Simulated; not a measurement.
MoS₂: band-structure calculation (part 1 of 2)

System: MoS₂ (6 atoms in the cell).
Method: DFT, r2SCAN, plane waves, PAW, no spin polarisation.

The structure derives from a Materials Project entry. The geometry comes from this level: r2scan-rvv10.

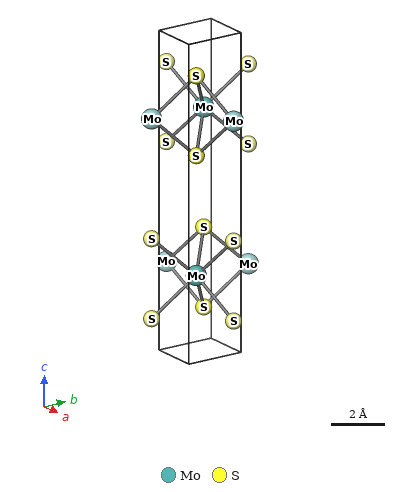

The structure as given in the input (ball-and-stick view of the cell of the calculation, seen slightly off an axis; neighbours outside the cell are drawn fainter). An atom can appear more than once, as a periodic image.

### Results in brief

| quantity | value |
| --- | --- |
| outcome | converged |
| space group (tolerance 0.01 Å) | P6₃/mmc (194) |
| electrons treated | 52 |
| free energy | −13564.3015 eV |
| Fermi energy | 10.599 eV |
| gap on the k-point mesh | 1.04 eV |
| pressure | 1.15 GPa |
| largest force (length of the vector) | 0.055 eV/Å |
| hardware | 4 threads of AMD EPYC (Zen 5), 32 GiB of memory available, shared host |
| wall time | 2.3 s (CPU time 8.3 s) |
| peak memory | 0.75 GiB |

### Remarks

Warnings of the run: the structure was made exactly symmetric.

### Input
```yaml
crystal:
  lattice:
    - [3.173029562, 0.0, 0.0]
    - [-1.586514781, 2.7479242076, 0.0]
    - [0.0, 0.0, 12.4357317875]
  atoms:
    - { symbol: Mo, position: [0.6666666667, 0.3333333333, 0.2500015202] }
    - { symbol: Mo, position: [0.3333333333, 0.6666666667, 0.7499984798] }
    - { symbol: S, position: [0.3333333333, 0.6666666667, 0.3751025717] }
    - { symbol: S, position: [0.6666666667, 0.3333333333, 0.8750994933] }
    - { symbol: S, position: [0.3333333333, 0.6666666667, 0.1249005067] }
    - { symbol: S, position: [0.6666666667, 0.3333333333, 0.6248974283] }
kpoints:
  mp_grid: { grid: [12, 12, 2] }
  band_path:
    path:
      - [0.0, 0.0, 0.0]
      - [0.5, 0.0, 0.0]
      - [0.3333333333, 0.3333333333, 0.0]
      - [0.0, 0.0, 0.5]
      - [0.5, 0.0, 0.5]
      - [0.3333333333, 0.3333333333, 0.5]
      - [0.177083, 0.177083, 0.0]
    npoints: 1
hamiltonian:
  xc: r2scan
scf:
  occupations: { method: fixed }
  n_extra_bands: 5
output:
  forces: true
  stress: true
  eigenvalues: true
  write_density: true
  write_potential: true
  elf: true
  volumetric_format: npy
```

Launched with:
```bash
dft run input.yaml --threads 4 --pin off --max-ram 5529MiB --backend cpu --events-out ev --progress --plain --runs-dir out
```

### Log
```
Warning: the atoms were moved onto the symmetric positions of the space group found under crystal.symmetry.tolerance 1.0e-5 (fractional; no operation is sought that the atoms, as they stand in a round, miss by more than twice it, and no atom is moved by as much as it), and the run uses the moved positions. Before a round's move an operation carried an atom to 3.83e-5 Å from where it should land, the largest such distance. Atom 2 (counting from 0) moved farthest, by 1.91e-5 Å; the longest move in fractions of the cell, of whichever atom, is 0.15 of the tolerance, in 1 round. To run the atoms as typed, lower crystal.symmetry.tolerance until the operations that they miss are no longer found, or set crystal.symmetry.detect: false (a key that needs symmetry detection or time reversal refuses this as the deck is read). The positions used, in the order of the run's atom list: position: [0.6666666666666666, 0.3333333333333333, 0.24999999999999997]; position: [0.3333333333333333, 0.6666666666666666, 0.75]; position: [0.3333333333333333, 0.6666666666666666, 0.37510103250000004]; position: [0.6666666666666666, 0.3333333333333333, 0.8751010325]; position: [0.3333333333333333, 0.6666666666666666, 0.12489896749999997]; position: [0.6666666666666666, 0.3333333333333333, 0.6248989675]; The lattice was moved too: crystal.lattice keeps the space group found at crystal.symmetry.tolerance 1.0e-5 only nearly: the operation that it misses by the most changes a squared length by the fraction 3.22e-11. The run uses the lattice that is a stretch of the typed one, with no rotation, onto the one that keeps every operation to a double's rounding (on a very oblique basis the stretch itself rounds by more); the deck's lattice vector that moved farthest moved by 2.95e-11 Å. To run the lattice as typed, set crystal.symmetry.detect: false, as for the atoms. crystal.lattice made exact, in Å and degrees: [[3.1730295619705493, 0.0, 0.0], [-1.5865147809852747, 2.747924207625505, 0.0], [0.0, 0.0, 12.4357317875]]. Pasted over the deck's crystal.lattice, beside positions in fractional coordinates, it runs the same cell (given as lengths and angles, that cell in the form's own orientation, a rigid turn of the misfit's size from the one run here, for which a checkpoint.post_process_only pass over this run's state can be refused: where this run relaxes nothing, give such a pass this deck's own crystal.lattice, as typed; behind a relaxation, as crystal.lattice, the state's own cell, identity.cell in its checkpoint.json), and a matrix so pasted ends this notice, except on a very skew basis of the lattice, where the rounding of the pasted numbers themselves can read as a misfit: the cell is then moved again, and that move is told again. The lattice as run is in this notice's lattice.as_run_ang field (Run.prep()["deck_notices"] in Python, the deck_notice line of an events file, deck_notices of dft run --dry-run=json, or deck_notices in record.json in the deck's checkpoint.write directory).
scf.n_extra_bands = 5 over 26 filled bands (N_el = 52.0): the run solves 31 bands
Engine: dft, x86_64-unknown-linux-gnu
Pseudopotentials: kind: paw
Pseudopotential: Mo, paw, valence charge 14, recommended cutoff 500 eV (meta_gga), Mo.paw
Pseudopotential: S, paw, valence charge 6, recommended cutoff 500 eV (meta_gga), S.paw
Functional definition: r2SCAN
  parameter k0 = 0.174
  parameter k1 = 0.065
  parameter a1 = 4.9479
  exchange = r2scan_x(k0 = k0, k1 = k1, a1 = a1)
  correlation = r2scan_c
Crystal: 6 atoms, lattice volume = 108.430 Å³
Basis set: ecut = 500 eV, 2763 PW (Γ), exchange–correlation on 96×96×384 points (64 copies of the dense FFT grid, shifted against one another)
Bands: 31, of which v1, the nominal top of the filled ones, is band 26 counted from 1 (25 counted from 0)
Symmetry: 24 space group operations
Space group: P63/mmc (ITA 194), of the structure as read, at distance tolerance 4.8e-5 Å
k-points: 38 of 288
Non-local potential: Mo, projectors of the file, l = 0: 3, l = 1: 2, l = 2: 2, l = 3: 1
Non-local potential: S, projectors of the file, l = 0: 2, l = 1: 2, l = 2: 2
PAW form: soft (Blöchl's): semilocal exchange-correlation on the pseudo side does not see the compensation charge
PAW frozen core: Mo, regenerated for the run's functional (the file was generated under x = pbe(κ = 0.804, μ = 0.2195149727645171), c = pbe(β = 0.06672455060314922))
PAW frozen core: S, regenerated for the run's functional (the file was generated under x = pbe(κ = 0.804, μ = 0.2195149727645171), c = pbe(β = 0.06672455060314922))
PAW one-centre angular grid: Mo, 590 points (default); XC on 160 Gauss nodes
PAW one-centre angular grid: S, 302 points (default); XC on 160 Gauss nodes
Initial density: superposition of atomic densities (neutral atoms: chi_scale 0, normalization atom), corrected by the library's trained network
Initial wavefunctions: pseudopotential atomic-orbital guess
Functional: x = r2scan, c = r2scan; τ floored in thin density (d = 2e-4 eV/Å³)
SCF iter   1: F=—  HF=-13564.213763 eV  |F-HF|=—  |Δ(HF+E_count)|=         —  Δρ=1.03e-2  dr2=1.44e-1  dr2_τ=1.03e-1  ethr=1.77e-3  ⟨swp⟩=5.6  Hψ=4746  notcnv=0  defer=81
preconditioner: auto → Resta (q_TF=auto, 2.414 Å⁻¹)  ε∞=7.9  [insulator: Δε(μ)=1.021 eV  Ē_g=8.123 eV  n_scr=26 (ndim 8)  ℏωp=21.4 eV  f_vac=0.022  ε∞_Penn≈7.9]
SCF iter   2: F=—  HF=-13564.293848 eV  |F-HF|=—  |Δ(HF+E_count)|=   8.01e-2  Δρ=5.13e-3  dr2=1.13e-2  dr2_τ=4.90e-3  ethr=2.78e-4  ⟨swp⟩=2.3  Hψ=2162  notcnv=0  defer=107
SCF iter   3: F=—  HF=-13564.298551 eV  |F-HF|=—  |Δ(HF+E_count)|=   4.70e-3  Δρ=2.92e-3  dr2=4.66e-3  dr2_τ=3.13e-4  ethr=2.17e-5  ⟨swp⟩=2.1  Hψ=1708  notcnv=0  defer=112
SCF iter   4: F=—  HF=-13564.301439 eV  |F-HF|=—  |Δ(HF+E_count)|=   2.89e-3  Δρ=2.70e-4  dr2=9.87e-5  dr2_τ=9.13e-6  ethr=8.96e-6  ⟨swp⟩=3.5  Hψ=2164  notcnv=0  defer=112
SCF iter   5: F=—  HF=-13564.301460 eV  |F-HF|=—  |Δ(HF+E_count)|=   2.05e-5  Δρ=8.92e-5  dr2=2.34e-5  dr2_τ=1.16e-6  ethr=1.90e-7  ⟨swp⟩=2.7  Hψ=2021  notcnv=0  defer=109
SCF iter   6: F=—  HF=-13564.301462 eV  |F-HF|=—  |Δ(HF+E_count)|=   2.49e-6  Δρ=1.93e-5  dr2=6.08e-7  dr2_τ=3.59e-8  ethr=4.50e-8  ⟨swp⟩=2.0  Hψ=1626  notcnv=0  defer=110
SCF iter   7: F=-13564.301462 eV  HF=-13564.301462 eV  |F-HF|=8.14e-9  |Δ(HF+E_count)|=   2.01e-7  Δρ=4.08e-6  dr2=1.93e-8  dr2_τ=6.17e-10  ethr=1.92e-10  ⟨swp⟩=15.0  Hψ=9884  notcnv=0
SCF 1 converged in 7 iterations: F = -13564.301462 eV  dr2 = 1.93e-8
  greatest PAW one-centre occupation: 0.996 electrons in one spin orbital (limit 2), on the Mo atom at site 1 (counted from 0), in its partial waves of l = 0
NSCF: frozen V_eff on 7 k-points
SCF converged after 7 iterations
Free energy (F): -13564.301462 eV
Harris-Foulkes:  -13564.301462 eV  (|F-HF|=8.14e-9)
Internal energy: -13564.301462 eV  (E = F + TS)
E sigma→0 (E₀):  -13564.301462 eV
Fermi energy:    10.599458 eV
--- Per-component energies (eV) ---
  E_band       = -361.273926
  E_kinetic    = 1309.740113
  E_local      = -4019.341693  (includes V_loc(G=0)·N_el)
  E_nonlocal   = 396.938007
  E_hartree    = 1550.186982
  E_xc         = -725.385022
  E_vxc        = -892.150193  (∫ρ·V_xc dr)
  E_paw        = -8871.675457  (= ΣΔE_a)
  E_vpaw       = -308.298989  (= ΣTr[D̂ρ^β])
  E_aug_tail   = 0.000019  (compensation charges beyond the density's cutoff)
  E_vtau       = 51.465813  (kinetic-family band-sum trace: ∫τ·v_τ [+ j·A + Jᵃ·Aᵃ] dr)
  E_ewald      = -3203.882937
  E_core_change = -0.881474  (= ΣΔE_core)
  E_smearing   = -0.000000  (= −TS)
  E_closure    = 0.000000  (closes the sum)
  Σ components = -13564.301462   (vs F -13564.301462, Δ=0.00e0)
--- Forces (eV/Å), atoms counted from 1 ---
  atom   1  Mo     0.00000000    -0.00000000     0.00000000
  atom   2  Mo    -0.00000000     0.00000000     0.00000000
  atom   3  S      0.00000000    -0.00000000    -0.05479863
  atom   4  S      0.00000000     0.00000000    -0.05479863
  atom   5  S     -0.00000000    -0.00000000     0.05479863
  atom   6  S      0.00000000     0.00000000     0.05479863
  max |Σ_I F_I| component: 4.63e-18 eV/Å
--- Stress (GPa, compression-positive) ---
        1.202069       0.000000       0.000000
        0.000000       1.202069       0.000000
        0.000000       0.000000       1.051882
  P = ⅓ Tr σ = 1.1520 GPa (11.520 kbar)
--- Band table (eV; the first three rows and the last of 38) ---
  k-point 0: bands = ["-52.9190", "-52.9190", "-26.3220", "-26.3220", "-26.1009", "-26.1009", "-26.1009", "-26.1009", "-5.0569", "-4.8217", "-3.7378", "-3.3448", "3.5022", "4.4793", "7.0433", "7.0991", "7.0991", "7.1113", "7.1113", "8.2423", "8.2423", "8.2834", "8.2834", "9.2358", "9.4823", "10.5995", "12.8432", "12.8432", "12.8670", "12.8670", "13.0262"]
  k-point 1: bands = ["-52.9190", "-52.9190", "-26.3220", "-26.3220", "-26.1009", "-26.1009", "-26.1009", "-26.1009", "-4.9538", "-4.9538", "-3.5289", "-3.5289", "3.9199", "3.9199", "7.1051", "7.1051", "7.1051", "7.1051", "7.9429", "7.9429", "8.2629", "8.2629", "8.2629", "8.2629", "10.3097", "10.3097", "12.8486", "12.8486", "12.8486", "12.8486", "13.1090"]
  k-point 2: bands = ["-52.9161", "-52.9161", "-26.3163", "-26.3163", "-26.1292", "-26.1292", "-26.1073", "-26.1073", "-4.9479", "-4.7141", "-3.6889", "-3.3078", "3.6255", "4.5992", "6.8000", "6.8624", "6.8820", "7.2081", "7.2252", "7.8348", "8.0696", "8.1151", "8.3939", "9.4018", "9.4843", "10.3983", "12.7380", "12.7772", "12.8370", "12.8936", "12.9298"]
  k-point 37: bands = ["-52.8707", "-52.8707", "-26.4101", "-26.4101", "-26.3618", "-26.3618", "-26.2257", "-26.2257", "-2.6886", "-2.6886", "-2.6220", "-2.6220", "4.2029", "4.2029", "5.0319", "5.0319", "5.6336", "5.6336", "5.9971", "5.9971", "6.9854", "6.9854", "7.5863", "7.5863", "9.8586", "9.8586", "11.6782", "11.6782", "13.1088", "13.1088", "13.6661"]
```

### File bands.tsv
```
# k_distance	band_0	band_1	band_2	band_3	band_4	band_5	band_6	band_7	band_8	band_9	band_10	band_11	band_12	band_13	band_14	band_15	band_16	band_17	band_18	band_19	band_20	band_21	band_22	band_23	band_24	band_25	band_26	band_27	band_28	band_29	band_30
# fermi_ev = 10.599458
# lock_threshold_ev = 1e-6
# [0, 0, 0] at k_distance = 0.000000
# [0.5, 0, 0] at k_distance = 1.143260
# [0.3333333333, 0.3333333333, 0] at k_distance = 1.803322
# [0, 0, 0.5] at k_distance = 3.147400
# [0.5, 0, 0.5] at k_distance = 4.290660
# [0.3333333333, 0.3333333333, 0.5] at k_distance = 4.950722
# [0.177083, 0.177083, 0] at k_distance = 5.619111
# levels_relative_to = fermi_ev
# free_energy_ev = -13564.301462
# largest_residual_norms_ev = 1.276e-4 1.173e-4 2.968e-4 3.100e-4 2.536e-4 3.370e-4 2.823e-4 2.834e-4 8.616e-4 1.234e-3 8.557e-4 9.814e-4 7.392e-4 8.093e-4 1.434e-3 1.126e-3 1.820e-3 1.677e-3 1.159e-3 1.015e-3 1.014e-3 8.012e-4 1.037e-3 1.602e-3 1.549e-3 1.507e-3 1.035e-3 1.070e-3 1.088e-3 1.543e-3 1.338e-3
0.000000	-63.518469	-63.518465	-36.921492	-36.921419	-36.700394	-36.700394	-36.700389	-36.700389	-15.656361	-15.421124	-14.337263	-13.944250	-7.097244	-6.120118	-3.556200	-3.500394	-3.500394	-3.488205	-3.488205	-2.357187	-2.357187	-2.316020	-2.316020	-1.363702	-1.117184	0.000000	2.243697	2.243697	2.267565	2.267565	2.426727
1.143260	-63.475513	-63.475509	-37.110083	-37.110075	-36.835807	-36.835798	-36.794757	-36.794747	-13.616987	-13.522531	-13.427822	-13.341805	-6.904651	-6.628917	-5.863297	-5.649611	-5.302090	-4.687334	-4.114082	-4.043633	-2.828966	-2.620215	-1.888750	-1.716509	-1.434597	-1.322045	1.683666	1.727022	2.110933	2.344288	3.157142
1.803322	-63.470120	-63.470120	-37.009572	-37.009572	-36.961256	-36.961235	-36.825120	-36.825120	-13.288107	-13.288107	-13.221393	-13.221393	-6.463528	-6.318743	-5.595871	-5.595871	-5.088524	-4.853142	-4.416612	-4.416612	-3.912607	-3.912607	-2.863038	-2.863038	-0.803919	-0.664416	1.077778	1.077778	2.074733	3.033654	3.033654
3.147400	-63.518461	-63.518461	-36.921436	-36.921436	-36.700378	-36.700378	-36.700378	-36.700378	-15.553259	-15.553259	-14.128369	-14.128369	-6.679563	-6.679563	-3.494386	-3.494386	-3.494386	-3.494386	-2.656585	-2.656585	-2.336598	-2.336598	-2.336598	-2.336598	-0.289801	-0.289801	2.249160	2.249160	2.249160	2.249160	2.509547
4.290660	-63.475510	-63.475510	-37.110075	-37.110075	-36.835797	-36.835797	-36.794749	-36.794749	-13.580355	-13.580355	-13.374200	-13.374200	-6.775202	-6.775202	-5.812496	-5.812496	-4.927328	-4.927328	-4.079850	-4.079850	-2.738010	-2.738010	-1.802534	-1.802534	-1.371459	-1.371459	1.703453	1.703453	2.235966	2.235966	3.498652
```
